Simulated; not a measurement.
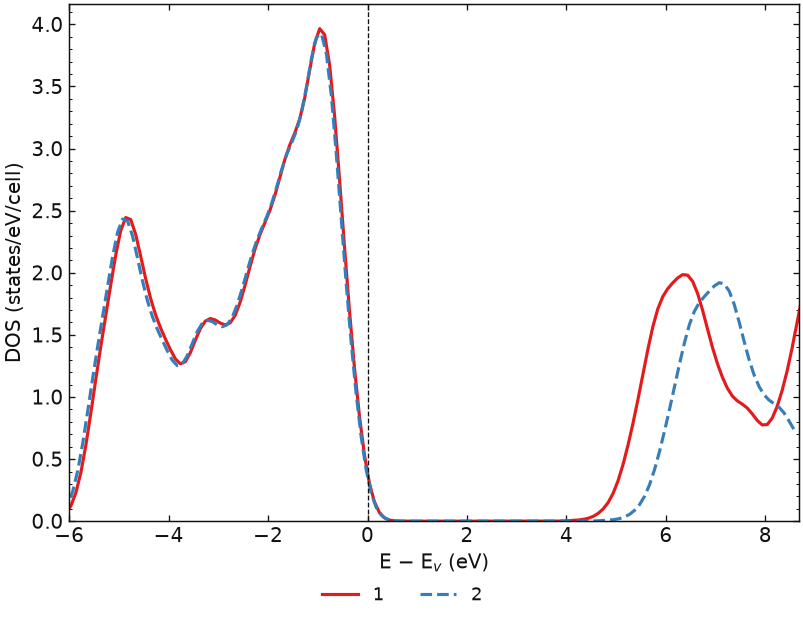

Total densities of states of wurtzite AlN, space group P6_3mc (No. 186), 4 atoms in the cell (a = 3.113 Å, c = 4.981 Å (hexagonal axes)), by two methods on the same cell. The DOS curves are built from the levels of the k mesh with Gaussians 0.55 eV wide, which also blur the band edges; ripples of that width can come from the mesh. Each is counted from its own valence-band top.

**Which curve is which? The methods: r2SCAN (LAPW), PBE.**

1 is PBE; 2 is r2SCAN (LAPW). PBE gives a gap of 4.21 eV and r2SCAN (LAPW) gives a gap of 4.88 eV.

Settings. PBE: built-in PAW, no spin polarisation, no spin-orbit coupling, 10×10×6 k mesh, 420 eV cutoff, Fermi-Dirac smearing of 0.05 eV. r2SCAN (LAPW): all-electron LAPW, no spin polarisation, no spin-orbit coupling, 10×10×6 k mesh, Fermi-Dirac smearing of 0.05 eV.

Gaps are the smallest over all k points computed. The two runs differ in basis as well. The cell is at 4 GPa in PBE and −1 GPa in r2SCAN (LAPW). LDA, GGA and most meta-GGA functionals understate gaps.

Wall times with 4 atoms in the input: PBE band structure, 3.4 s; r2SCAN band structure, 22 s. They ran on 2 threads of Arm Neoverse V2. This isn't a like-for-like benchmark. The hosts were shared with other jobs. The program was a development build.
